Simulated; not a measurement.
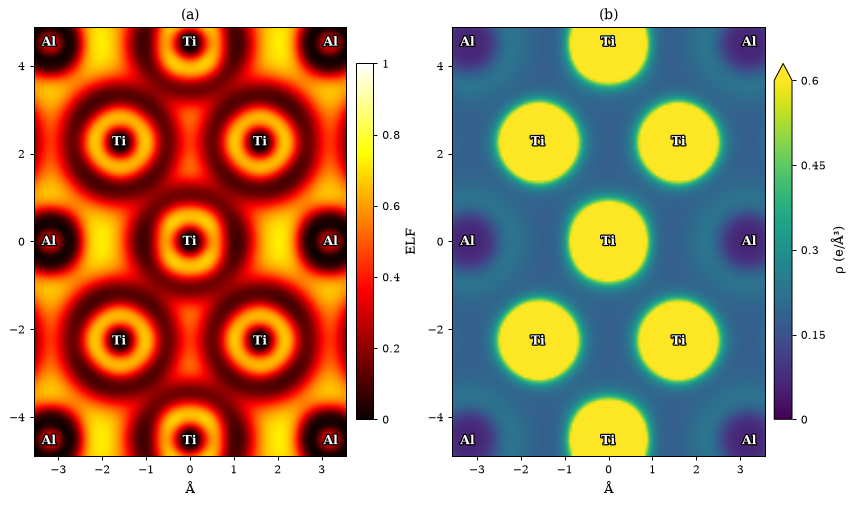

Ti3Al. (a) ELF; (b) valence charge density (pseudo) on the (011) plane of the conventional cell.

Space group Fm-3m; a cell that goes back to a database of computed crystals (as listed there, or changed since), not necessarily the ambient phase.

All numbers below come from an electronic-structure code, Kohn-Sham DFT of a periodic cell, PBE, built-in PAW.

Core electrons are frozen (PAW), and the valence fields are smoothed inside the atomic spheres.

Read the bonding off the picture.

Answer. Atoms in the plane: Ti and Al.
Ti–Ti (2.78 Å): ρ is about 0.21 e/Å³ halfway; the ELF is about 0.20 at the midpoint; no shared electron pair shows on this line.
Ti–Al (2.78 Å): the density is about 0.2 e/Å³ at the midpoint; the ELF is about 0.30 at the midpoint.
Between the atoms the lowest density in this plane is 0.18 e/Å³.
The features right at Ti lie inside the PAW spheres, where the map follows smoothed inner orbitals and isn't to be read closely.

Metal or insulator at this level of theory?

Answer. It is gapless in this calculation (a metal or semimetal).

Time and hardware: the PBE single point behind this (4 atoms in its input) took 1.1 s on 2 threads of Arm Neoverse V2, with a peak memory of 0.34 GiB. Launch command: `dft run input.yaml --threads 2 --pin off --max-ram 5120MiB --backend cpu --events-out ev --progress --plain --runs-dir out`. The host was shared with other jobs. The program was a development build.
